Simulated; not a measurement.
**A series of single points on ZnO**

System: ZnO (P6₃/mmc, 4 atoms in the cell).
Method: DFT PBEsol, scalar-relativistic, plane waves, PAW, no spin polarisation.

The 5 runs differ only in the geometry, by a strain of the cell at fixed fractional positions. Against run 3, the strain is εzz = η. The structure derives from a Materials Project entry.

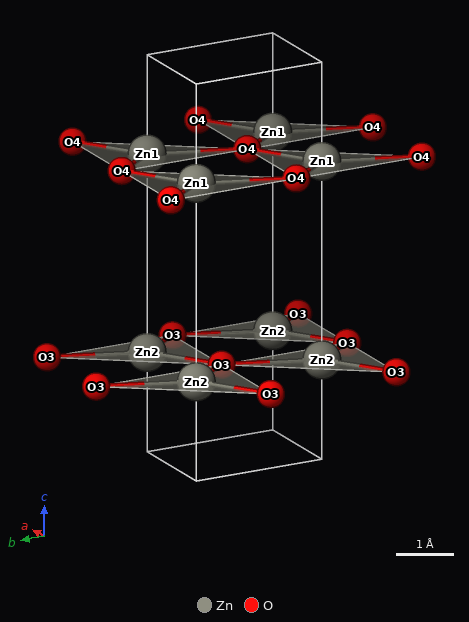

Figure 1. The structure of run 3 (polyhedral view of the cell of the calculation, seen at an oblique angle; polyhedra are completed across the faces of the cell; atoms are numbered from 1 in the order of the input).

### Input of run 3
```yaml
crystal:
  lattice:
    - [3.1893281439, 0.0, 0.0]
    - [-1.5946640719, 2.7620391936, 0.0]
    - [0.0, 0.0, 7.13044135]
  atoms:
    - { symbol: Zn, position: [0.0, 0.0, 0.75] }
    - { symbol: Zn, position: [0.0, 0.0, 0.25] }
    - { symbol: O, position: [0.3333333333, 0.6666666667, 0.25] }
    - { symbol: O, position: [0.6666666667, 0.3333333333, 0.75] }
basis:
  ecutwfc: 420
kpoints:
  mp_grid: { grid: [9, 9, 4] }
hamiltonian:
  xc: pbesol
scf:
  occupations: { method: gaussian, width: 0.05 }
output:
  forces: true
  stress: true
  eigenvalues: true
```

Run 4 differs from it as follows:
```diff
-    - [0.0, 0.0, 7.13044135]
+    - [0.0, 0.0, 7.2373979702]
```

### Results, with one run withheld

| run | strain parameter η (%) | free energy per atom, from the lowest run given (meV) | pressure (GPa) | gap on the mesh (eV) |
| --- | --- | --- | --- | --- |
| 1 | −3.0000 | 0.00 | 4.63 | 0.73 |
| 2 | −1.5000 | 1.08 | 4.53 | 0.75 |
| 3 | 0.0000 | 2.18 | 4.45 | 0.76 |
| 4 | 1.5000 | ? | ? | ? |
| 5 | 3.0000 | 4.41 | 4.30 | 0.79 |

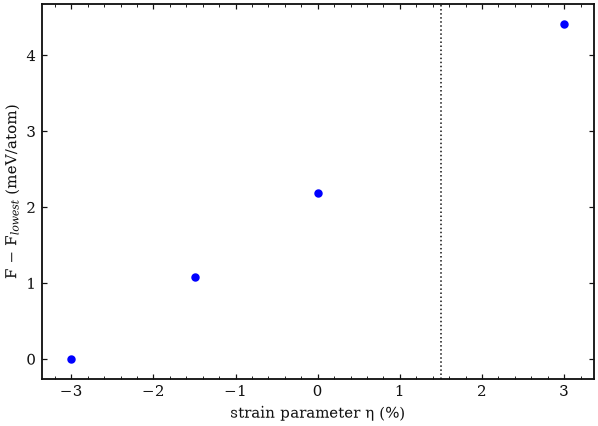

Figure 2. Free energy per atom of the runs given; the dotted line marks run 4.

Fit the runs given and predict run 4.

A quadratic polynomial in the coordinate, fitted to the 4 runs given, misses them by under 0.01 meV per atom. With x = η + 0.3750, it reads F = 1.9031 + 0.73298 x + 0.0029293 x² (meV per atom). At run 4 it gives 3.29 meV per atom, and the run itself gives 3.31. The fit has no minimum inside this range. The gap on the mesh goes, without turning, from 0.73 eV in run 1 to 0.79 eV in run 5; run 4 has 0.78 eV. These are gaps of this functional on this mesh, which can miss the band edges; they aren't the measured gap.

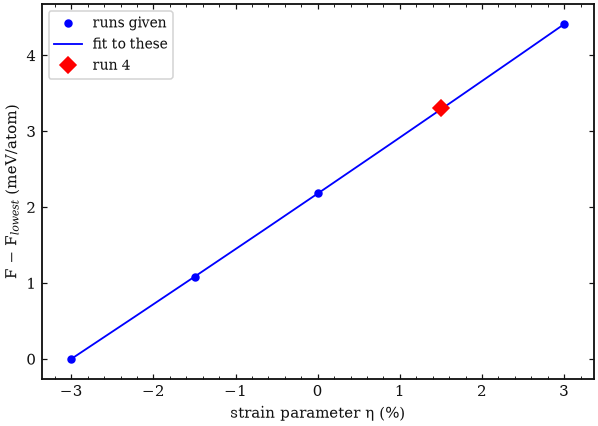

Figure 3. The fit and the withheld run.

### Output, shortened to warnings, some set-up lines, iterations and results (run 4)
```
Basis set: ecut = 420 eV, 1237 PW (Γ), exchange–correlation on 48×48×100 points (8 copies of the dense FFT grid, shifted against one another)
Symmetry: 24 space group operations
k-points: 36 of 324
Initial density: superposition of atomic densities (neutral atoms: chi_scale 0, normalization atom), corrected by the library's trained network
[...]
SCF iter   1: F=—  HF=-7683.134070 eV  |F-HF|=—  |Δ(HF+E_count)|=         —  Δρ=1.34e-2  dr2=1.01e-1  ethr=1.77e-3  ⟨swp⟩=6.0  Hψ=3489  notcnv=0
SCF iter   2: F=—  HF=-7683.110726 eV  |F-HF|=—  |Δ(HF+E_count)|=   2.33e-2  Δρ=2.74e-3  dr2=1.67e-3  ethr=2.79e-4  ⟨swp⟩=2.4  Hψ=1660  notcnv=0
SCF iter   3: F=—  HF=-7683.110525 eV  |F-HF|=—  |Δ(HF+E_count)|=   2.00e-4  Δρ=1.10e-3  dr2=4.08e-4  ethr=4.63e-6  ⟨swp⟩=2.1  Hψ=1426  notcnv=0
SCF iter   4: F=—  HF=-7683.110636 eV  |F-HF|=—  |Δ(HF+E_count)|=   1.11e-4  Δρ=5.46e-4  dr2=1.47e-4  ethr=1.13e-6  ⟨swp⟩=2.0  Hψ=1368  notcnv=0
SCF iter   5: F=—  HF=-7683.110578 eV  |F-HF|=—  |Δ(HF+E_count)|=   5.81e-5  Δρ=1.23e-4  dr2=1.75e-5  ethr=4.08e-7  ⟨swp⟩=2.0  Hψ=1368  notcnv=0
SCF iter   6: F=—  HF=-7683.110659 eV  |F-HF|=—  |Δ(HF+E_count)|=   8.03e-5  Δρ=2.75e-5  dr2=6.08e-7  ethr=4.86e-8  ⟨swp⟩=2.1  Hψ=1215  notcnv=0
SCF iter   7: F=-7683.110659 eV  HF=-7683.110659 eV  |F-HF|=6.76e-8  |Δ(HF+E_count)|=   6.52e-7  Δρ=1.47e-5  dr2=9.95e-8  ethr=2.78e-10  ⟨swp⟩=5.1  Hψ=3481  notcnv=0
SCF 1 converged in 7 iterations: F = -7683.110659 eV  dr2 = 9.95e-8
SCF converged after 7 iterations
Free energy (F): -7683.110659 eV
Harris-Foulkes:  -7683.110659 eV  (|F-HF|=6.76e-8)
Internal energy: -7683.110659 eV  (E = F + TS)
E sigma→0 (E₀):  -7683.110659 eV
Fermi energy:    4.519091 eV
--- Per-component energies (eV) ---
  E_band       = -59.697722
  E_kinetic    = 610.642065
  E_local      = -4965.094288  (includes V_loc(G=0)·N_el)
  E_nonlocal   = 1334.737309
  E_hartree    = 2059.249754
  E_xc         = -414.854880
  E_vxc        = -289.052893  (∫ρ·V_xc dr)
  E_paw        = -3890.366668  (= ΣΔE_a)
  E_vpaw       = -869.422206  (= ΣTr[D̂ρ^β])
  E_aug_tail   = 0.004199  (compensation charges beyond the density's cutoff)
  E_ewald      = -2419.093436
  E_core_change = 1.665286  (= ΣΔE_core)
  E_smearing   = -0.000000  (= −TS)
  E_closure    = -0.000000  (closes the sum)
  Σ components = -7683.110659   (vs F -7683.110659, Δ=0.00e0)
--- Forces (eV/Å), atoms counted from 1 ---
  atom   1  Zn     0.00000000     0.00000000     0.00000000
  atom   2  Zn    -0.00000000    -0.00000000     0.00000000
  atom   3  O     -0.00000000     0.00000000     0.00000000
  atom   4  O      0.00000000    -0.00000000     0.00000000
  max |Σ_I F_I| component: 7.86e-17 eV/Å
--- Stress (GPa, compression-positive) ---
        6.926704       0.000000       0.000000
        0.000000       6.926704       0.000000
        0.000000       0.000000      -0.750471
  P = ⅓ Tr σ = 4.3676 GPa (43.676 kbar)
```

Cost: 5 timed runs behind this (PBEsol single point; inputs of 4 atoms) took 1.9 to 2.1 s of wall time each (median 2 s), on one thread (processor not recorded). The program was a development build.
